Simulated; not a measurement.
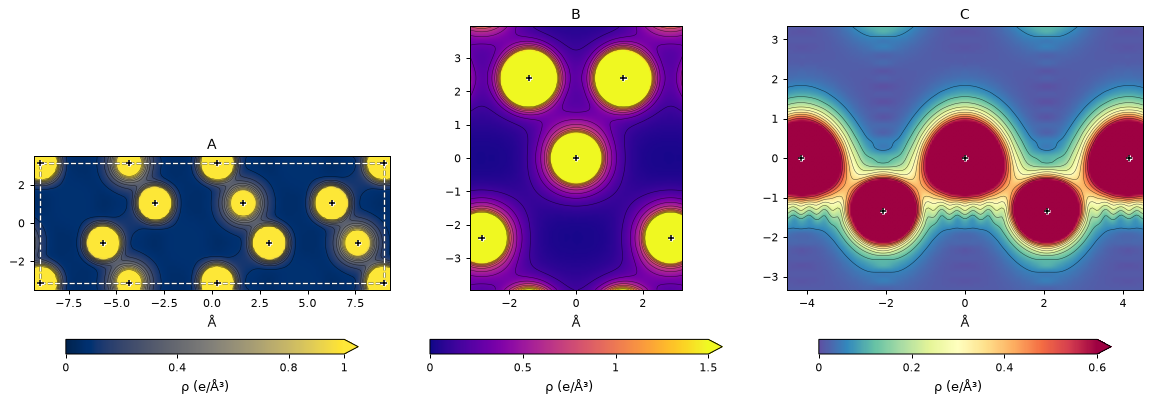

The valence electron density of 3 systems, each on a plane through atoms (crosses mark nuclei in the plane).

Computed with Kohn-Sham DFT of a periodic cell, HSE06 form with a typed share of exact exchange, built-in PAW.

System 1: TePd, the (110) plane of the conventional cell. Space group P6₃/mmc.

System 2: Y2C, the (110) plane of the conventional cell. Space group R-3m; not relaxed (largest force 0.3 eV/Å).

```
CELL_PARAMETERS angstrom
3.62483 0.00000 0.00000
-1.81242 3.13919 0.00000
0.00000 0.00000 17.96400
ATOMIC_POSITIONS crystal
Y 0.66667 0.33333 0.07540
Y 0.33333 0.66667 0.40874
Y 0.00000 0.00000 0.74207
Y 0.00000 0.00000 0.25793
Y 0.66667 0.33333 0.59126
Y 0.33333 0.66667 0.92460
C 0.00000 0.00000 0.00000
C 0.66667 0.33333 0.33333
C 0.33333 0.66667 0.66667
```

System 3: ZnCdSe2, the (010) plane of the conventional cell. Space group P-4m2; a structure from a database of computed crystals, not necessarily the ambient phase.

### Match each panel to its system.

Panel A is system 2, Y2C: the plane holds Y and C. Y–C (2.49 Å): the density is about 0.35 e/Å³ at the midpoint. Panel B is system 1, TePd: the plane holds Te and Pd. Te–Pd (2.79 Å): ρ is about 0.35 e/Å³ halfway. Panel C is system 3, ZnCdSe2: the plane holds Se and Zn. Zn–Se (2.47 Å): ρ at the midpoint is about 0.45 e/Å³.

Cost: 3 timed runs behind this (inputs of 3 to 4 atoms) needed 44 to 84 s of wall time each, on 2 threads of Intel Xeon at 2.7 GHz. Launch command: `dft run input.yaml --threads 2 --pin off --max-ram 5632MiB --backend cpu --events-out ev --progress --plain --runs-dir out`. The hosts were shared with other jobs. The program was a development build.
